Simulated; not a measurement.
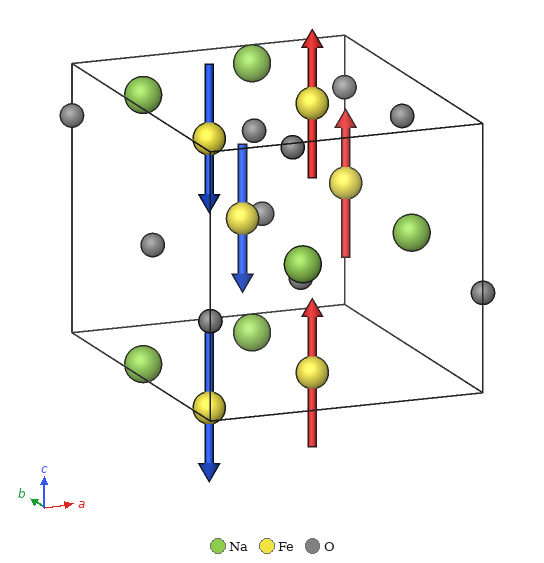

Structure drawing (spheres-only), viewed slightly off an axis. The frame is the simulation cell; atoms at its boundary are shown with their periodic copies. Arrows are the site magnetic moments above 0.25 μB (those induced on non-metal atoms are left out); longer means larger, and red and blue are up and down (without spin-orbit coupling the axis itself is arbitrary).

This is the lowest state found for NaFeO2. The numbers come from DFT, PAW plane waves, PBE+U, using a kinetic-energy cutoff of 420 eV, 3×3×4 k-mesh, Fermi-Dirac smearing of 0.1 eV, U_eff = 2.89 eV on Fe d, collinear spins.

### Characterise the magnetic order.

Antiferromagnetic (within this cell). Site moments: 2 Fe +3.5 μB and 2 Fe −3.5 μB. The net spin moment of the whole cell is 0.0 μB.

Provenance: a structure as deposited in the Crystallography Open Database, scaled to 102.8 % of the listed volume; not relaxed. The program was used for an electronic-structure calculation on it.

At this level of theory the cell isn't at rest (force components up to 0.7 eV/Å), so its distances can differ from those at equilibrium, the more so the softer the solid, and its magnetic state may change on relaxation.

Run time: the run behind this (16 atoms in its input) needed 3 min on 2 threads of Arm Neoverse V1. Launch command: `dft run input.yaml --threads 2 --pin off --max-ram 5120MiB --backend cpu --events-out ev --progress --plain --runs-dir out`. The host was shared, so the time is rough. The program was a development build.
